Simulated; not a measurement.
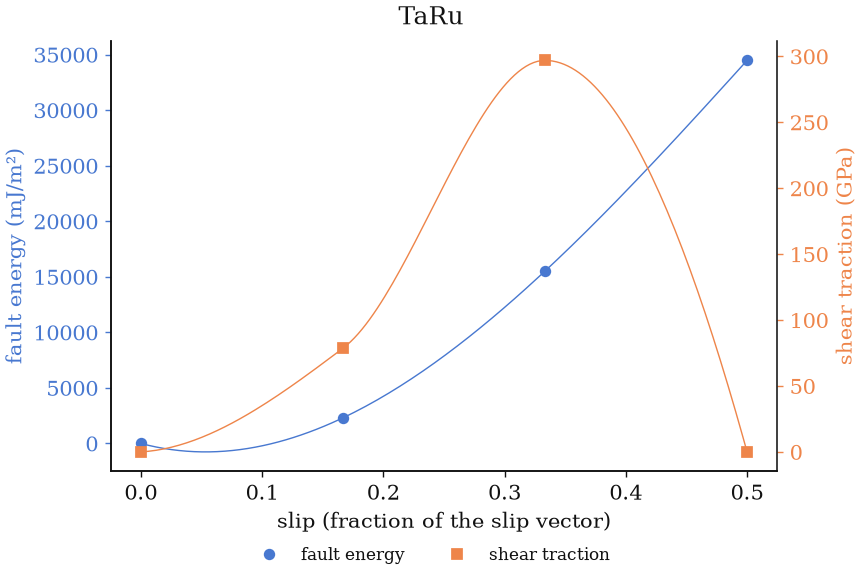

How it was computed, with an electronic-structure code: rigid slide of a crystal across a plane by tilting cell vector c, one fault a cell, unrelaxed, by plane-wave density functional theory with PAW datasets, free energies less that of the undisturbed cell; scalar-relativistic. Level: PBEsol, no spin polarisation.

```tsv
setting	value
wave cutoff	420 eV
k mesh	19×17×7
occupations	Gaussian
smearing width	0.15 eV
k shift	(0, 0, 0) (mesh steps)
start	relaxed
height of the cut	0 (fraction of cell vector c)
slip vector	(1, -1) (multiples of cell vectors a and b)
```

The given structure:
```xyz
6
Lattice="0.0000 -3.0235 0.0000 0.0000 0.0000 -3.3872 9.0704 0.0000 0.0000" Properties=species:S:1:pos:R:3 pbc="T T T"
Ta    0.7557   -1.5117   -1.6936
Ta    3.7792   -1.5117   -1.6936
Ta    6.8026   -1.5117   -1.6936
Ru    8.3144    0.0000    0.0000
Ru    2.2674    0.0000    0.0000
Ru    5.2909    0.0000    0.0000
```

Figure. Fault energy and shear traction against slip for TaRu, space group P4/mmm (No. 123).

The highest fault energy among the points, a lower bound to the barrier to rigid slip along this vector, is 34500 mJ/m² at slip 0.5, half-way along the vector; no local minimum, hence no metastable fault, shows among the points. The shear traction goes from 0 GPa at slip 0.0000 to 0 GPa at 0.5000, not monotonically, with a high of 297 GPa at 0.3333.

Limits of the calculation: atoms far too close at some points of the scan.

Time and hardware: 4 of the runs behind this (PBEsol single point; inputs of 6 atoms) took 53 s to 4.8 min of wall time each, on 2 threads of Arm Neoverse V1. Launch command: `dft run input.yaml --threads 2 --pin off --max-ram 5120MiB --backend cpu --events-out ev --progress --plain --runs-dir out`. The hosts were shared, and the program was a development build.
